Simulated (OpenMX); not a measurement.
# A series of single points on Bi

System: Bi (Im-3m, 1 atom in the cell).
Method: Kohn-Sham DFT of a periodic cell, LDA, OpenMX 2013 LDA set, no spin polarisation (OpenMX 3.8.5).

The 7 runs differ only in the geometry, by an even scaling of the cell at fixed fractional positions. The structure derives from a Materials Project entry.

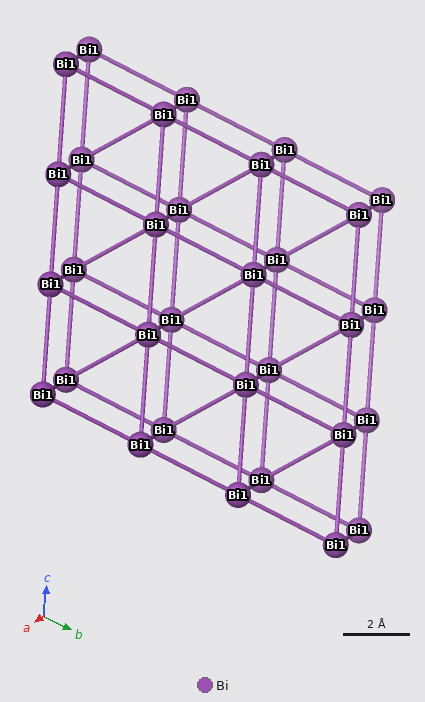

Figure 1. The structure of run 4 (ball-and-stick view of the cell of the calculation, repeated 1 × 3 × 3, seen slightly off an axis; atoms are numbered from 1 in the order of the input).

### Input of run 4
```
System.CurrrentDirectory             ./
System.Name                          Bi
DATA.PATH                            ./DFT_DATA13
level.of.stdout                      1
level.of.fileout                     1
Species.Number                       1
<Definition.of.Atomic.Species
  Bi  Bi8.0-s3p2d2f1         Bi_CA13
Definition.of.Atomic.Species>

Atoms.Number                         1
Atoms.SpeciesAndCoordinates.Unit     FRAC
<Atoms.SpeciesAndCoordinates
    1  Bi    0.0000000000    0.0000000000    0.0000000000   7.500  7.500
Atoms.SpeciesAndCoordinates>

Atoms.UnitVectors.Unit               Ang
<Atoms.UnitVectors
    -1.9814305318    1.9814305318    1.9814305318
     1.9814305318   -1.9814305318    1.9814305318
     1.9814305318    1.9814305318   -1.9814305318
Atoms.UnitVectors>

scf.XcType                           LDA
scf.SpinPolarization                 off
scf.ElectronicTemperature            580.226
scf.energycutoff                     500.0
scf.maxIter                          100
scf.EigenvalueSolver                 band
scf.Kgrid                            9 9 9
scf.Mixing.Type                      rmm-diisk
scf.Init.Mixing.Weight               0.05
scf.Min.Mixing.Weight                0.001
scf.Max.Mixing.Weight                0.3
scf.Mixing.History                   25
scf.Mixing.StartPulay                8
scf.criterion                        1.0e-8
scf.stress.tensor                    on
MD.Type                              nomd
Band.dispersion                      on
Band.Nkpath                          6
<Band.kpath
   17   0.000000  0.000000  0.000000    0.500000 -0.500000  0.500000  G H
   12   0.500000 -0.500000  0.500000    0.000000  0.000000  0.500000  H N
   12   0.000000  0.000000  0.500000    0.000000  0.000000  0.000000  N G
   15   0.000000  0.000000  0.000000    0.250000  0.250000  0.250000  G P
   15   0.250000  0.250000  0.250000    0.500000 -0.500000  0.500000  P H
    9   0.250000  0.250000  0.250000    0.000000  0.000000  0.500000  P N
Band.kpath>
```

Command:
```bash
openmx Bi.dat -nt 1 > Bi.std
```

Run 2 has the same physical settings and fractional positions; its lattice vectors (Å) are:
```
  -1.954651    1.954651    1.954651
   1.954651   -1.954651    1.954651
   1.954651    1.954651   -1.954651
```

### Results, with one run withheld

| run | volume per atom (Å³) | free energy per atom, from the lowest run given (meV) |
| --- | --- | --- |
| 1 | 29.250 | 0.00 |
| 2 | 29.872 | ? |
| 3 | 30.495 | 2.11 |
| 4 | 31.117 | 10.23 |
| 5 | 31.739 | 22.52 |
| 6 | 32.362 | 38.17 |
| 7 | 32.984 | 56.82 |

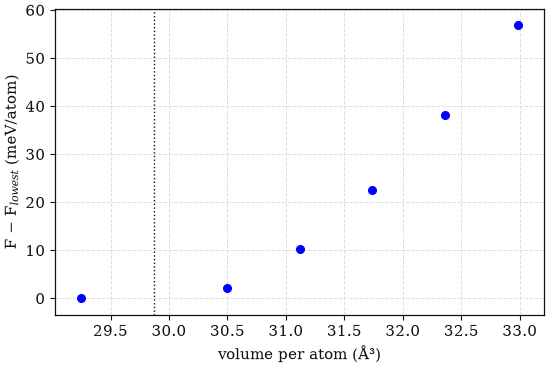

Figure 2. Free energy per atom of the runs given; the dotted line marks run 2.

Estimate the energy of run 2 from the others.

A cubic polynomial in V^(−2/3) (the Birch–Murnaghan form), fitted to the 6 runs given, misses them by at most 0.06 meV per atom. With x = V^(−2/3) − 0.10072 Å⁻², it reads F = 13.205 − 8498.2 x + 1.1782e+06 x² + 9.3365e+06 x³ (meV per atom). At run 2 it gives −1.58 meV per atom, and the run itself gives −1.51. The fit has its minimum at 29.737 Å³ per atom, where V d²F/dV² gives 66.3 GPa: the bulk modulus at this level, since symmetry fixes the shape and the positions.

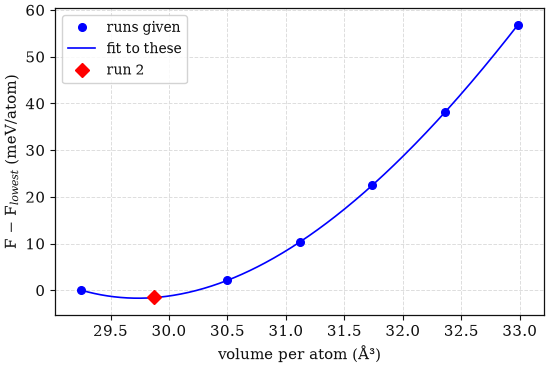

Figure 3. The fit and the withheld run.

### Some lines of the output (run 2)
```
[...]
  Cell_Volume =    201.587817936091 (Bohr^3)
        Total energy (Hartree) at MD = 1
   kloop=0
   kloop=1
   kloop=364
```

Notes: Points of doubt noted for this run: few d functions beyond semicore. Spin–orbit coupling is left out, which matters for Bi. With a small basis of atomic orbitals these values can differ much from converged plane-wave results.

Wall time of the runs: LDA single point (6 runs), 55 to 72 s each; LDA band structure, 64 s. They ran on one thread of Arm Neoverse V1. The times give a sense of scale, and aren't a controlled comparison. The hosts were shared, so the times are rough.
